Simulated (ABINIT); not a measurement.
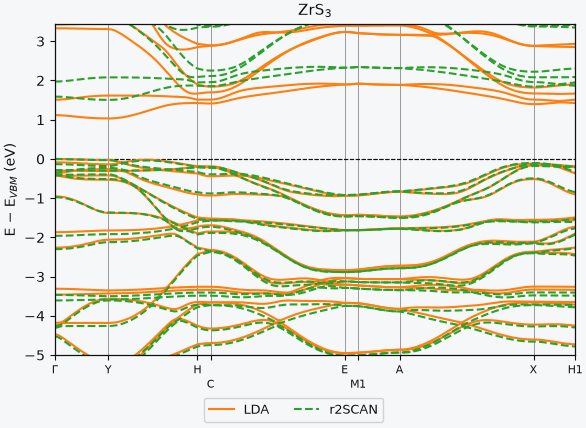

Band structures of ZrS$_{3}$, space group P2_1/m (No. 11), 8 atoms in the cell (a = 5.18 Å, b = 3.65 Å, c = 9.20 Å, α = 90.00°, β = 97.42°, γ = 90.00°), by two methods on the same cell. Each is counted from its own valence-band top.

Q: How do the methods compare?

A: LDA gives a gap of 1.03 eV along the path and r2SCAN gives a gap of 1.50 eV along the path.

Settings. LDA: JTH PAW LDA v2.0, no spin polarisation, no spin-orbit coupling, 5×7×3 k mesh, 544 eV cutoff, Fermi-Dirac smearing of 0.05 eV (ABINIT 10.8.3 (patched build)). r2SCAN: JTH PAW PBE v2.0, no spin polarisation, no spin-orbit coupling, 4×5×2 k mesh, 653 eV cutoff, Fermi-Dirac smearing of 0.05 eV (ABINIT 10.8.3 (patched build)).

Points of the k mesh that the path doesn't sample narrow the gap to 1.00 eV (LDA). In reduced coordinates of the cell that was run, Y is (0, 0, 0.5), H is (−0.472, 0, 0.608), C is (−0.5, 0, 0.5), E is (−0.5, 0.5, 0.5), M1 is (−0.528, 0.5, 0.392), A is (−0.5, 0.5, 0), X is (−0.5, 0, 0) and H1 is (−0.528, 0, 0.392). The cell is at −5 GPa in LDA and 0 GPa in r2SCAN. LDA, GGA and most meta-GGA functionals understate gaps. The cell comes from a database of computed structures, and whether it is the stable form of this composition wasn't checked. r2SCAN: the PAW data sets were made with another functional.

Wall times with 8 atoms in the input: r2SCAN band structure, 21 min on 4 MPI ranks of Arm Neoverse V1; LDA band structure, 25 min on one thread of AMD EPYC 7R43 (Zen 3). Launch command of the longer: `abinit run.abi > log 2>&1`. Each time covers all that its run computed. The hosts were shared with other jobs.
